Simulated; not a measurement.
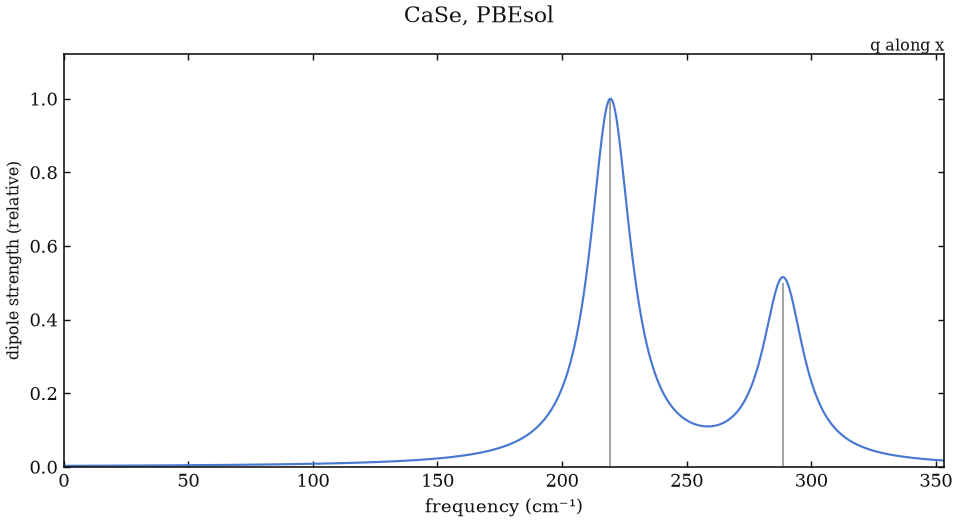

How it was computed, with an electronic-structure code: optical phonons of an insulator on the approach to the zone centre along x, y and z with the field of polar modes, imaginary frequencies are negative; plane waves with PAW datasets. Level: PBEsol, no spin polarisation.

| setting | value |
| --- | --- |
| wave cutoff | 420 eV |
| k mesh | 8×8×8 |
| occupations | fixed |
| pressure | 6 GPa |

The given structure:
```cif
data_structure
_symmetry_space_group_name_H-M 'P 1'
_symmetry_Int_Tables_number 1
_cell_length_a 4.0206
_cell_length_b 4.0206
_cell_length_c 4.0206
_cell_angle_alpha 60.000
_cell_angle_beta 60.000
_cell_angle_gamma 60.000
_cell_volume 45.96
loop_
_atom_site_label
_atom_site_type_symbol
_atom_site_fract_x
_atom_site_fract_y
_atom_site_fract_z
_atom_site_occupancy
Ca1 Ca 0.00000 0.00000 0.00000 1
Se1 Se 0.50000 0.50000 0.50000 1
```

Figure. Polar optical modes, transverse and longitudinal, approaching the zone centre along x for CaSe, space group Fm-3m (No. 225). Lines are broadened by Lorentzians of 20 cm⁻¹ full width; the spectrum is scaled to its strongest line.

The transverse (TO, twofold) lines lie at 219.4 and the longitudinal (LO) ones at 288.7 cm⁻¹, the same along x, y and z by the cubic symmetry.

Input file:
```
crystal:
  lattice:
    - [0.0, 2.8429626666, 2.8429626666]
    - [2.8429626666, 0.0, 2.8429626666]
    - [2.8429626666, 2.8429626666, 0.0]
  atoms:
    - { symbol: Ca, position: [0.0, 0.0, 0.0] }
    - { symbol: Se, position: [0.5, 0.5, 0.5] }
basis:
  ecutwfc: 420
kpoints:
  mp_grid: { grid: [8, 8, 8] }
hamiltonian:
  xc: pbesol
scf:
  occupations: { method: fixed }
output:
  eigenvalues: true
phonons:
  method: dfpt
  dielectric: true
  rigid_motions: translations
  eigenvectors: true
```

Run as:
```bash
dft run input.yaml --threads 1 --pin off --max-ram 1228MiB --backend cpu --events-out ev --progress --plain --runs-dir out
```

The PBEsol phonon run behind this took 92 s on one thread (processor not recorded). The program was a development build.
